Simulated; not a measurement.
Consider K$_{3}$NaH$_{4}$.

Input

```
crystal:
  lattice:
    - [-5.523491, 5.523491, 0.0]
    - [0.0, 5.523491, -5.523491]
    - [-5.523491, 0.0, -5.523491]
  atoms:
    - { symbol: K, position: [0.7753660419, 0.2374897998, 0.2541248493] }
    - { symbol: K, position: [0.2325443597, 0.7589777104, 0.7474127593] }
    - { symbol: K, position: [0.7663738724, 0.7580443064, 0.2534066774] }
    - { symbol: K, position: [0.2522811868, 0.2631491929, 0.7412350953] }
    - { symbol: K, position: [0.2601162307, 0.7408221005, 0.2481986649] }
    - { symbol: K, position: [0.7367180758, 0.2821663541, 0.7296637564] }
    - { symbol: Na, position: [0.7294733409, 0.7272161606, 0.7626806771] }
    - { symbol: Na, position: [0.2308006818, 0.1975104481, 0.2790390786] }
    - { symbol: H, position: [0.4916924364, 0.5150585432, 0.5046070493] }
    - { symbol: H, position: [0.0103103929, 0.0147653625, 0.975336133] }
    - { symbol: H, position: [0.4986293014, 0.0098144994, 0.9998299983] }
    - { symbol: H, position: [0.9486268993, 0.5608181552, 0.5485650171] }
    - { symbol: H, position: [0.5294122685, 0.5441885364, 0.9698526714] }
    - { symbol: H, position: [0.0027151054, 0.9988152988, 0.5106316825] }
    - { symbol: H, position: [0.0511684759, 0.4722462282, 0.0528622216] }
    - { symbol: H, position: [0.4658577527, 0.0243657517, 0.4936662469] }
basis:
  ecutwfc: 420
kpoints:
  mp_grid: { grid: [4, 4, 4] }
hamiltonian:
  xc: pbesol
scf:
  occupations: { method: fermi_dirac, width: 0.02 }
output:
  forces: true
  stress: true
  eigenvalues: true
  populations: true
  write_density: true
  write_potential: true
  elf: true
  volumetric_format: npy
```

Command:

```sh
dft run input.yaml --threads 4 --pin off --max-ram 5120MiB --backend cpu --events-out ev --progress --plain --runs-dir out
```

Below, planes, directions and counts refer to the conventional cell (a = 7.81 Å, b = 7.81 Å, c = 7.81 Å, α = 60.00°, β = 60.00°, γ = 60.00°).

Space group P1; a cell that goes back to a database of computed crystals (as listed there, or changed since), not necessarily the ambient phase; not relaxed (largest force 0.4 eV/Å).

Level of theory: DFT PBEsol, scalar-relativistic, plane waves, PAW.

### Predict the valence pseudo-density and electron localisation function between the atoms.

Na–H (2.12 Å): ρ at the midpoint is about 0.14 e/Å³; the ELF climbs to about 1 towards the hydrogen (an ionic contact to a hydride ion).
Na–H (2.36 Å): ρ at the midpoint is about 0.1 e/Å³; the ELF climbs to about 1 towards the hydrogen; an ionic contact to a hydride ion.
K–H (2.71 Å): the density is about 0.1 e/Å³ at the midpoint; the ELF climbs to about 1 towards the hydrogen: a hydride-like H with a filled shell, bound largely ionically.

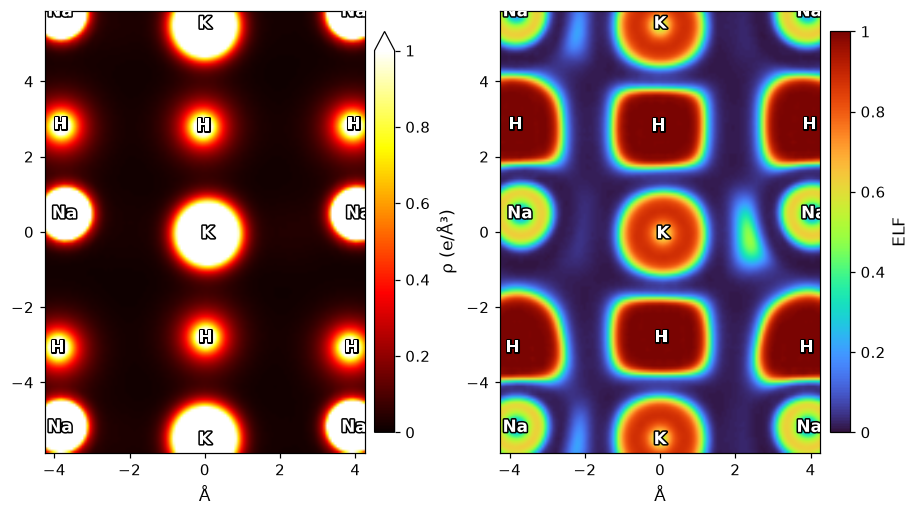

Computed valence pseudo-density and electron localisation function on the (101̄) plane of the conventional cell, in this order. 

The density is the valence pseudo-density of a PAW calculation; it isn't the true density close to the nuclei.

Time and hardware: the PBEsol single point behind this (16 atoms in its input) took 23 s (wall time) on 4 threads of AMD EPYC 7R43 (Zen 3), with a peak memory of 1 GiB. The host was shared with other jobs. The program was a development build.
